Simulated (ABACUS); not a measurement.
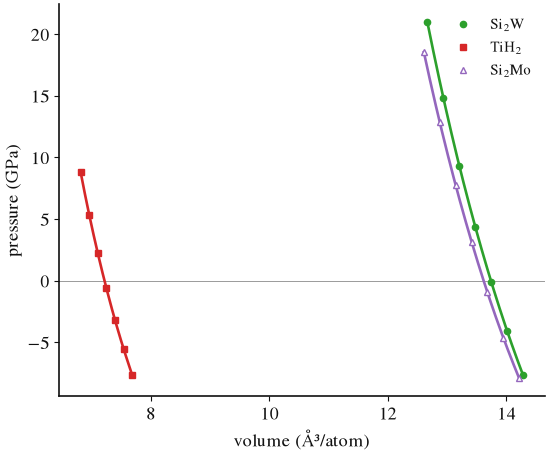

Pressure against volume, with one curve for each compound, for Si₂Mo, Si₂W and TiH₂ (all in space group I4/mmm (No. 139)).

The fitted equilibrium volumes, smallest first, are TiH₂ 7.218, Si₂Mo 13.620, Si₂W 13.743 Å³/atom. The fitted bulk moduli, smallest first, are TiH₂ 137.4, Si₂Mo 202.8, Si₂W 215.7 GPa. For Si₂W, the pressure falls from 20.98 GPa at volume 12.67 Å³/atom to −7.68 GPa at 14.29 Å³/atom, and changes sign near 13.74 Å³/atom. For TiH₂, the pressure falls from 8.80 GPa at volume 6.8155 Å³/atom to −7.65 GPa at 7.6856 Å³/atom, and changes sign near 7.22 Å³/atom. For Si₂Mo, the pressure falls from 18.53 GPa at volume 12.61 Å³/atom to −7.93 GPa at 14.22 Å³/atom, and changes sign near 13.62 Å³/atom.

Method: DFT in plane waves or numerical atomic orbitals with pseudopotentials, no spin polarisation; energies at scaled volumes of the given cell, shape and fractions fixed, counted from the fit's minimum, third-order Birch-Murnaghan fit (ABACUS 3.10.1). Level: PBE.

```
       setting                                value
        k mesh                             12×12×12
   occupations                          Fermi–Dirac
smearing width                              0.05 eV
    potentials  PseudoDojo NC SR 0.4.1 PBE standard
   wave cutoff                              1361 eV
density cutoff                              5442 eV
```

Keep in mind: home made orbitals; the atomic fractions, and in a volume scan the shape, are frozen while scaling, which makes layered, chain and framework solids too stiff.

Input of one of the runs behind the figure:
```
INPUT_PARAMETERS
suffix              TiH2
calculation         scf
basis_type          lcao
pseudo_dir          ./
orbital_dir         ./
symmetry            1
dft_functional      pbe
ecutwfc             100
pseudo_rcut         10
nspin               1
nbands              11
ks_solver           genelpa
smearing_method     fd
smearing_sigma      0.00367493
scf_thr             1e-07
scf_nmax            100
mixing_type         broyden
mixing_beta         0.7
cal_force           1
cal_stress          1
out_mul             1
```

Launched with:
```bash
OMP_NUM_THREADS=1 mpirun -np 4 abacus > log
```

Timing: 24 timed runs behind this (PBE equation of state; inputs of 3 atoms) took 7.1 s to 1.8 min of wall time each (median 14 s), on 4 MPI ranks of AMD EPYC 7B13 (Zen 3) or Intel Xeon at 2.6 GHz (Ice Lake). The hosts were shared with other jobs.
